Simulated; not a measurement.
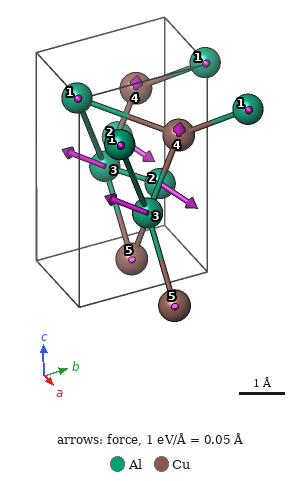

Starting geometry of a crystal of Al3Cu2 (set up in P1) with the computed forces as purple arrows. A ball-and-stick model of the cell of the calculation, repeated 2 × 1 × 1 with one cell outlined, seen slightly off an axis.

Case: all atoms moved at random, sigma 0.4 Å for each component, cell strained at random, sigma 0.01; relaxed back.

Level of theory: DFT LDA, scalar-relativistic, plane waves, PAW.

Input
```yaml
crystal:
  lattice:
    - [4.0349447929, -0.0002572732, -0.0030511259]
    - [-2.0176952016, 3.4833927811, 0.025590642]
    - [-0.0037102578, 0.0337909671, 4.8824695135]
  atoms:
    - { symbol: Al, position: [-0.0635345737, 0.0041780279, -0.0086505655] }
    - { symbol: Al, position: [0.1204054735, 0.5912936052, 0.5216376531] }
    - { symbol: Al, position: [0.6623039578, 0.3122405198, 0.5489259554] }
    - { symbol: Cu, position: [0.4048462827, 0.6412106728, 0.8101216121] }
    - { symbol: Cu, position: [0.8759788596, 0.4510771742, 0.1279653449] }
basis:
  ecutwfc: 420
kpoints:
  mp_grid: { grid: [12, 12, 8] }
hamiltonian:
  xc: lda
scf:
  occupations: { method: gaussian, width: 0.15 }
output:
  forces: true
  stress: true
  eigenvalues: true
relax:
  adjacent_minimum: "off"
  f_tol: 0.01
  max_steps: 80
  cell: { stress_tol: 0.1 }
```

Launched with:
```bash
dft run input.yaml --threads 2 --pin off --max-ram 5120MiB --backend cpu --events-out ev --progress --plain --runs-dir out
```

### What follows when this structure is relaxed?

It isn't relaxed: the largest force vector, on Al3, is 25.39 eV/Å. The final displacements follow the starting forces only in part (cosine between the two patterns 0.45). The largest move relative to the cell is that of Al2, 1.13 Å along [3 1 −2]. Largest moves by element: Al 1.13 Å, Cu 0.75 Å. The drawn cell changes as follows: a 4.035 → 4.056 Å (+0.5 %), b 4.026 → 4.055 Å (+0.7 %), c 4.883 → 4.932 Å (+1.0 %), α 89.3° → 90.0°, γ 120.1° → 120.0°; the volume changes by +2.4 %. Among the contacts that change: Al2–Cu5 3.883 → 2.527 Å, Al2–Cu5 (another image) 3.773 → 2.526 Å, Al2–Al3 1.616 → 2.766 Å, Al2–Cu4 3.632 → 2.512 Å. New near contacts form: Al1–Cu4 (3.05 → 2.47 Å), Al1–Cu5 (3.35 → 2.47 Å), Al2–Cu4 (3.63 → 2.51 Å), Al2–Cu5 (3.77 → 2.53 Å). Bond angles that change, for instance: Al3–Al2–Cu4 118.1° → 57.9°, Cu4–Al2–Cu5 161.9° → 112.1°, Al3–Al2–Al3 142.5° → 94.3°. The space group (tolerance 0.01 Å) goes from P1 (No. 1) to P-3m1 (No. 164). After 10 accepted moves (11 points after the start) the energy has fallen by 2641 meV per atom. Largest force component: 20 eV/Å at the start, 0.0012 eV/Å at the end. The pressure goes from 62.21 to 0.01 GPa. The SCF was repeated once at an unchanged geometry on a basis and grid sized afresh for the cell, which shifted the energy by 0.2 meV per atom at most.

The LDA cell relaxation behind this (5 atoms in its input) took 13 min on 2 threads of AMD EPYC 7R43 (Zen 3), with a peak memory of 1.1 GiB. The host was shared, so the time is rough. The program was a development build.
